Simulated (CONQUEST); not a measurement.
# Molecular dynamics of NaCl (part 1 of 4)

The run: molecular dynamics of NaCl (Immm, 4 atoms in the cell). Method and program: Kohn-Sham DFT of a periodic cell, PBE with D2, PseudoDojo NC PBE, spin-polarised (CONQUEST 1.3).

The structure derives from a Materials Project entry. It belongs to a series of runs on one base structure; here: edges of the box strained at random at fixed volume.

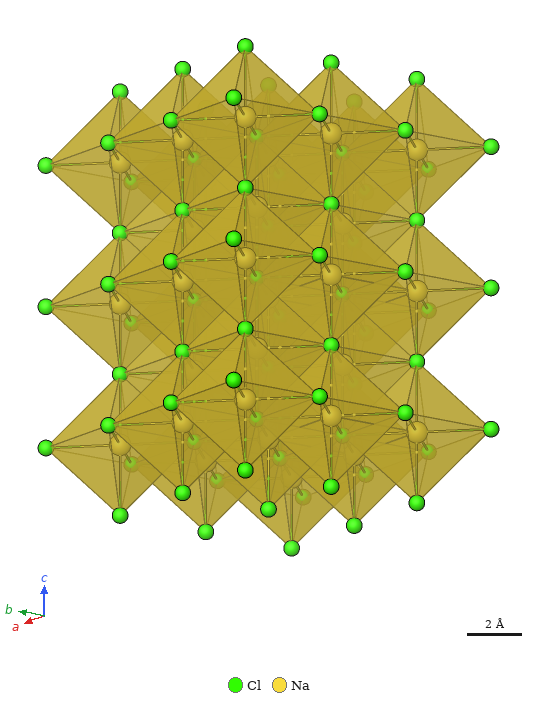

**Figure 1.** The starting structure (polyhedral view of the cell of the calculation, repeated 2 × 2 × 2, seen at an oblique angle; polyhedra are completed across the faces of the cell).

Results in brief:

| quantity | value |
| --- | --- |
| outcome | finished |
| mean temperature over the second half | 195 K |
| trajectory | 21 frames kept, 40 fs |
| space group of the start (tolerance 0.01 Å) | Immm (71) |
| electrons treated | 32 |
| potential energy (free energy of the electrons) (last step) | −3385.9198 eV |
| Fermi energy of the self-consistent step (last step) | −7.204 eV |
| gap on the k-point mesh (last step) | 4.70 eV |
| net moment of the cell (last step) | 0.00 μB |
| final volume (last step) | 87.25 Å³ |
| hardware | 1 thread of Intel Xeon @ 2.50GHz (Skylake/Cascade Lake), 16 GiB of memory available, shared host |
| wall time | 5.7 min |
| peak memory | 0.52 GiB |

Points of doubt noted for this run: output prints bohr positions as angstrom; small atomic basis. So short a trajectory is not equilibrated.

Input:
```
IO.Title NaCl
IO.Coordinates coords.dat
IO.FractionalAtomicCoords F
IO.Iprint 2
IO.Iprint_init 1
General.NumberOfSpecies 3
General.PseudopotentialType hamann
General.DistanceUnits A
General.DFT_D2 T
AtomMove.TypeOfRun md
Grid.GridCutoff 120
DM.SolutionMethod diagon
Diag.MPMesh T
Diag.GammaCentred T
Diag.MPMeshX 4
Diag.MPMeshY 4
Diag.MPMeshZ 3
Diag.kT 0.00183747
minE.SCTolerance 1e-5
Diag.SmearingType 1
Diag.MPOrder 2
SC.MaxIters 100
IO.AtomChargeOutput T
Spin.SpinPolarised T
Spin.FixSpin F
SC.LinearMixingFactor 0.3
SC.MaxPulay 8
AtomMove.NumSteps 20
AtomMove.WriteExtXYZ T
AtomMove.OutputFreq 1
AtomMove.WriteXSF F
AtomMove.IonTemperature 300
AtomMove.Timestep 2
MD.Ensemble nvt
General.RNGSeed 955
MD.Thermostat nhc
MD.tauT 20
%block ChemicalSpeciesLabel
1 35.450 Cl_1
2 35.450 Cl_2
3 22.990 Na
%endblock
%block Cl_1
Atom.SpinNeUp 3.7500
Atom.SpinNeDn 3.2500
%endblock
%block Cl_2
Atom.SpinNeUp 3.3750
Atom.SpinNeDn 3.6250
%endblock
%block Na
Atom.SpinNeUp 4.5000
Atom.SpinNeDn 4.5000
%endblock
```

Run as:
```bash
Conquest
```

Output:
```
Simulation cell dimensions:     3.9968 A  x     3.9758 A  x     5.4908 A

      Atomic coordinates (A )
         Atom         X         Y         Z  Species
            1    0.0000    0.0000    5.1880        1
            2    3.7764    3.7566    0.0000        2
            3    0.0000    0.0000    0.0000        3
            4    3.7764    3.7566    5.1880        3

         Monkhorst-Pack mesh:   4 x   4 x   3 gamma-centred
        This calculation includes non-local pseudopotentials,
         with a maximum core radius of     10.45701571

    Job title: NaCl
    Job to be run: NVT MD run for    20 steps
      Initial ion temperature:   300.000K

    Ground state search:
      Support functions represented with PAO basis
      1:1 PAO to SF mapping
      Spin-polarised electrons; population difference free
      Solving for the K matrix using diagonalisation
      Using order  2 Methfessel-Paxton smearing

    Integration grid size:     40 x   40 x   60

    Integration grid spacing:  0.100 A  x 0.099 A  x 0.092 A

    Number of species:  3
    --------------------------------------------------------
    |   #  mass (au)  Charge (e)  SF Rad (A )  NSF  Label  |
    --------------------------------------------------------
    |   1     35.450       7.000        3.098    4  Cl_1   |
    |   2     35.450       7.000        3.098    4  Cl_2   |
    |   3     22.990       9.000        5.695    5  Na     |
    --------------------------------------------------------
          SCF tolerance:                 0.00001000
          SCF iterations:               100

    The functional used will be GGA PBE96

           radial cut-off to be used is taken to be max PAO cut-off radius for this species:    5.590663

           greatest ang. mom. for making density from PAOs:  1

           radial cut-off to be used is taken to be max PAO cut-off radius for this species:    5.590663

           greatest ang. mom. for making density from PAOs:  1

           radial cut-off to be used is taken to be max PAO cut-off radius for this species:   10.457016

           greatest ang. mom. for making density from PAOs:  1
    Minimum blocs/proc is     1500. Maximum blocs/proc is     1500
    set_atom_dens: In set_atomic_density, electrons (spin=1):      16.125000000000
    set_atom_dens: In set_atomic_density, electrons (spin=2):      15.875000000000
 matrix_size & matrix_size_padH =           18          18

    Screened ion int: energy:     -99.350069636842 Ha

    md_run: starting MD run with     20 steps
    init_md: MD ensemble is nvt
    init_vel: initial kinetic energy is     300.000 K
    init_thermo: starting
    init_nhc: Parameters:
       Number of NHC thermostats n_nhc =          5
       NHC velocity drag factor t_drag =      1.00000000
       Multiple time step order  n_mts =          1
       Yoshida-Suzuki order      n_ys  =          1
      YS time steps:          2.00
      ion  NHC masses:    0.115510    0.009626    0.009626    0.009626    0.009626
    init_thermo: Thermostat type: nhc
    init_thermo: Extended system: T
    init_thermo:Target temperature        T_ext =     300.00
    init_thermo:Coupling time period      tau_T =      20.00
    init_baro:Barostat type:   none
    init_baro:Extended system: T
      PulayMixSC: Starting Pulay mixing, A_up =  0.300 A_dn =  0.300
      PulayMixSC: Spin populations are to be relaxed.
          Harris-Foulkes Energy            :      -124.471446406789156 Ha
          Free Energy (E-TS)               :      -124.471445697938364 Ha
      PulayMixSC: Pulay iteration     1 residual:              0.31766E-02
          Harris-Foulkes Energy            :      -124.448303402581388 Ha
          Free Energy (E-TS)               :      -124.448302597946423 Ha
      PulayMixSC: Pulay iteration     2 residual:              0.20227E-02
          Harris-Foulkes Energy            :      -124.435845839862253 Ha
          Free Energy (E-TS)               :      -124.435840751808811 Ha
      PulayMixSC: Pulay iteration     3 residual:              0.29593E-03
          Harris-Foulkes Energy            :      -124.435867166777768 Ha
          Free Energy (E-TS)               :      -124.435862155643804 Ha
      PulayMixSC: Pulay iteration     4 residual:              0.78536E-04
          Harris-Foulkes Energy            :      -124.435838885148968 Ha
          Free Energy (E-TS)               :      -124.435833854687118 Ha
      PulayMixSC: Pulay iteration     5 residual:              0.70437E-05
      PulayMixSC: Reached SCF tolerance of  0.70437E-05 after      5 iterations
      | Number of electrons (u/d)=        16.000517       15.999482
      | GS Energy with kT -> 0   =      -124.435835112302570 Ha
      | Free Energy as E-TS      =      -124.435833854687118 Ha
      |* Harris-Foulkes energy   =      -124.435838885148968 Ha
      |* DFT total energy        =      -124.435838943876604 Ha

      force: Maximum force :        0.00000000(Ha/A ) on atom         3 in z direction
      force: Force Residual:        0.00000000 Ha/A
      force: Total stress:          0.40780864     0.31979487    -1.76720381 GPa
      force: Average pressure:      0.34653343 GPa

      get_E_and_F: Change in energy during last step of electronic optimisation:  0.28282E-04

    MD step:      0 KE:         0.00570018 Ha IntEnergy:        -124.43583889 Ha TotalEnergy:        -124.43013871 Ha
    Ionic temperature       :    300.00000000 K
    write_md_data: starting

    md_run: iteration     1
    integrate_pt: first call
    update_pos_and_box: starting

    Screened ion int: energy:     -99.349910539013 Ha

      PulayMixSC: Starting Pulay mixing, A_up =  0.300 A_dn =  0.300
      PulayMixSC: Spin populations are to be relaxed.
          Harris-Foulkes Energy            :      -124.436571653525220 Ha
          Free Energy (E-TS)               :      -124.436566623002633 Ha
      PulayMixSC: Pulay iteration     1 residual:              0.11924E-04
          Harris-Foulkes Energy            :      -124.436571729531892 Ha
          Free Energy (E-TS)               :      -124.436566697278423 Ha
      PulayMixSC: Pulay iteration     2 residual:              0.81712E-05
      PulayMixSC: Reached SCF tolerance of  0.81712E-05 after      2 iterations
      | Number of electrons (u/d)=        16.000213       15.999787
      | GS Energy with kT -> 0   =      -124.436567955341800 Ha
      | Free Energy as E-TS      =      -124.436566697278423 Ha
      |* Harris-Foulkes energy   =      -124.436571729531892 Ha
      |* DFT total energy        =      -124.436571446613684 Ha

      force: Maximum force :        0.04142789(Ha/A ) on atom         4 in y direction
      force: Force Residual:        0.03627297 Ha/A
      force: Total stress:          0.33533223     0.21865417    -1.81950183 GPa
      force: Average pressure:      0.42183847 GPa

      get_E_and_F: Change in energy during last step of electronic optimisation: -0.76007E-07
    integrate_pt: second call

    MD step:      1 KE:         0.00506148 Ha IntEnergy:        -124.43657173 Ha TotalEnergy:        -124.43151025 Ha
    Ionic temperature       :    266.38539740 K
    Maximum force:               0.04142789 Ha/A
    Force Residual:              0.03627297 Ha/A
    Energy change:              -0.00073284 Ha
    Conserved quantity H'   :   -124.43024354 Ha
    Components of conserved quantity
    Kinetic energy          :      0.00506148 Ha
    Potential energy        :   -124.43657173 Ha
    Nose-Hoover energy      :      0.00361683 Ha

      Simulation cell dimensions:     3.9968 A  x     3.9758 A  x     5.4908 A

      Atomic coordinates (A )
         Atom         X         Y         Z  Species
            1    7.5465    0.0094    5.1969        1
            2    3.7821    3.7557   10.3756        2
            3    7.5395    0.0066   10.3606        3
            4    3.7908    3.7367    5.1903        3
    get_T_and_KE: KE:     0.004042 Ha
    get_T_and_KE: T:    212.713265 K
    get_P_and_stress:  P:     0.556475 GPa
    get_P_and_stress: PV:     0.000000 Ha
    write_md_data: starting

    md_run: iteration     2
    integrate_pt: first call
    update_pos_and_box: starting

    Screened ion int: energy:     -99.349465584607 Ha

      PulayMixSC: Starting Pulay mixing, A_up =  0.300 A_dn =  0.300
      PulayMixSC: Spin populations are to be relaxed.
          Harris-Foulkes Energy            :      -124.437840213165856 Ha
          Free Energy (E-TS)               :      -124.437835175595325 Ha
      PulayMixSC: Pulay iteration     1 residual:              0.10753E-04
          Harris-Foulkes Energy            :      -124.437840193796731 Ha
          Free Energy (E-TS)               :      -124.437835155511536 Ha
      PulayMixSC: Pulay iteration     2 residual:              0.73544E-05
      PulayMixSC: Reached SCF tolerance of  0.73544E-05 after      2 iterations
      | Number of electrons (u/d)=        16.000041       15.999959
      | GS Energy with kT -> 0   =      -124.437836415082828 Ha
      | Free Energy as E-TS      =      -124.437835155511536 Ha
      |* Harris-Foulkes energy   =      -124.437840193796731 Ha
      |* DFT total energy        =      -124.437839956238633 Ha

      force: Maximum force :        0.04022761(Ha/A ) on atom         3 in z direction
      force: Force Residual:        0.03310434 Ha/A
      force: Total stress:          0.24946566     0.14219977    -1.89036518 GPa
      force: Average pressure:      0.49956658 GPa

      get_E_and_F: Change in energy during last step of electronic optimisation:  0.19369E-07
    integrate_pt: second call

    MD step:      2 KE:         0.00460403 Ha IntEnergy:        -124.43784019 Ha TotalEnergy:        -124.43323616 Ha
    Ionic temperature       :    242.30982017 K
    Maximum force:               0.04022761 Ha/A
    Force Residual:              0.03310434 Ha/A
    Energy change:              -0.00126846 Ha
    Conserved quantity H'   :   -124.42961934 Ha
    Components of conserved quantity
    Kinetic energy          :      0.00460403 Ha
    Potential energy        :   -124.43784019 Ha
    Nose-Hoover energy      :      0.00488359 Ha

      Simulation cell dimensions:     3.9968 A  x     3.9758 A  x     5.4908 A

      Atomic coordinates (A )
         Atom         X         Y         Z  Species
            1    7.5413    0.0174    5.2045        1
            2    3.7868    3.7552   10.3755        2
            3    7.5262    0.0135   10.3452        3
            4    3.8050    3.7173    5.1929        3
    get_T_and_KE: KE:     0.004084 Ha
    get_T_and_KE: T:    214.926642 K
    get_P_and_stress:  P:     0.635604 GPa
    get_P_and_stress: PV:     0.000000 Ha
    write_md_data: starting

    md_run: iteration     3
    integrate_pt: first call
    update_pos_and_box: starting

    Screened ion int: energy:     -99.348711140219 Ha

      PulayMixSC: Starting Pulay mixing, A_up =  0.300 A_dn =  0.300
      PulayMixSC: Spin populations are to be relaxed.
          Harris-Foulkes Energy            :      -124.438615595742249 Ha
          Free Energy (E-TS)               :      -124.438610549830898 Ha
      PulayMixSC: Pulay iteration     1 residual:              0.11061E-04
          Harris-Foulkes Energy            :      -124.438615404867690 Ha
          Free Energy (E-TS)               :      -124.438610358712040 Ha
      PulayMixSC: Pulay iteration     2 residual:              0.75583E-05
      PulayMixSC: Reached SCF tolerance of  0.75583E-05 after      2 iterations
      | Number of electrons (u/d)=        16.000008       15.999992
      | GS Energy with kT -> 0   =      -124.438611620250953 Ha
      | Free Energy as E-TS      =      -124.438610358712040 Ha
      |* Harris-Foulkes energy   =      -124.438615404867690 Ha
      |* DFT total energy        =      -124.438615149845234 Ha

      force: Maximum force :        0.01953301(Ha/A ) on atom         3 in z direction
      force: Force Residual:        0.01249128 Ha/A
      force: Total stress:          0.22138411     0.11894277    -1.91835320 GPa
      force: Average pressure:      0.52600877 GPa

      get_E_and_F: Change in energy during last step of electronic optimisation:  0.19087E-06
    integrate_pt: second call

    MD step:      3 KE:         0.00450438 Ha IntEnergy:        -124.43861540 Ha TotalEnergy:        -124.43411102 Ha
    Ionic temperature       :    237.06534668 K
    Maximum force:               0.01953301 Ha/A
    Force Residual:              0.01249128 Ha/A
    Energy change:              -0.00077521 Ha
    Conserved quantity H'   :   -124.42922743 Ha
    Components of conserved quantity
    Kinetic energy          :      0.00450438 Ha
    Potential energy        :   -124.43861540 Ha
    Nose-Hoover energy      :      0.00584680 Ha

      Simulation cell dimensions:     3.9968 A  x     3.9758 A  x     5.4908 A

      Atomic coordinates (A )
         Atom         X         Y         Z  Species
            1    7.5366    0.0249    5.2119        1
            2    3.7910    3.7551   10.3759        2
            3    7.5118    0.0212   10.3284        3
            4    3.8198    3.6974    5.1961        3
    get_T_and_KE: KE:     0.004210 Ha
    get_T_and_KE: T:    221.581452 K
    get_P_and_stress:  P:     0.666258 GPa
    get_P_and_stress: PV:     0.000000 Ha
    write_md_data: starting

    md_run: iteration     4
    integrate_pt: first call
    update_pos_and_box: starting

    Screened ion int: energy:     -99.347675768439 Ha

      PulayMixSC: Starting Pulay mixing, A_up =  0.300 A_dn =  0.300
      PulayMixSC: Spin populations are to be relaxed.
          Harris-Foulkes Energy            :      -124.438690112909356 Ha
          Free Energy (E-TS)               :      -124.438685057165728 Ha
      PulayMixSC: Pulay iteration     1 residual:              0.10902E-04
          Harris-Foulkes Energy            :      -124.438689701718815 Ha
          Free Energy (E-TS)               :      -124.438684646366255 Ha
      PulayMixSC: Pulay iteration     2 residual:              0.74430E-05
      PulayMixSC: Reached SCF tolerance of  0.74430E-05 after      2 iterations
      | Number of electrons (u/d)=        16.000002       15.999999
      | GS Energy with kT -> 0   =      -124.438685910204399 Ha
      | Free Energy as E-TS      =      -124.438684646366255 Ha
      |* Harris-Foulkes energy   =      -124.438689701718815 Ha
      |* DFT total energy        =      -124.438689454079295 Ha

      force: Maximum force :        0.00666797(Ha/A ) on atom         4 in x direction
      force: Force Residual:        0.00552822 Ha/A
      force: Total stress:          0.25032310     0.13900641    -1.90660870 GPa
      force: Average pressure:      0.50575973 GPa

      get_E_and_F: Change in energy during last step of electronic optimisation:  0.41119E-06
    integrate_pt: second call

    MD step:      4 KE:         0.00409686 Ha IntEnergy:        -124.43868970 Ha TotalEnergy:        -124.43459284 Ha
    Ionic temperature       :    215.61759616 K
    Maximum force:               0.00666797 Ha/A
    Force Residual:              0.00552822 Ha/A
    Energy change:              -0.00007430 Ha
    Conserved quantity H'   :   -124.42874604 Ha
    Components of conserved quantity
    Kinetic energy          :      0.00409686 Ha
    Potential energy        :   -124.43868970 Ha
    Nose-Hoover energy      :      0.00806798 Ha

      Simulation cell dimensions:     3.9968 A  x     3.9758 A  x     5.4908 A

      Atomic coordinates (A )
         Atom         X         Y         Z  Species
            1    7.5324    0.0321    5.2191        1
            2    3.7951    3.7552    0.0007        2
            3    7.4974    0.0290   10.3115        3
            4    3.8342    3.6781    5.1997        3
    get_T_and_KE: KE:     0.003937 Ha
    get_T_and_KE: T:    207.227655 K
    get_P_and_stress:  P:     0.636924 GPa
    get_P_and_stress: PV:     0.000000 Ha
    write_md_data: starting
```
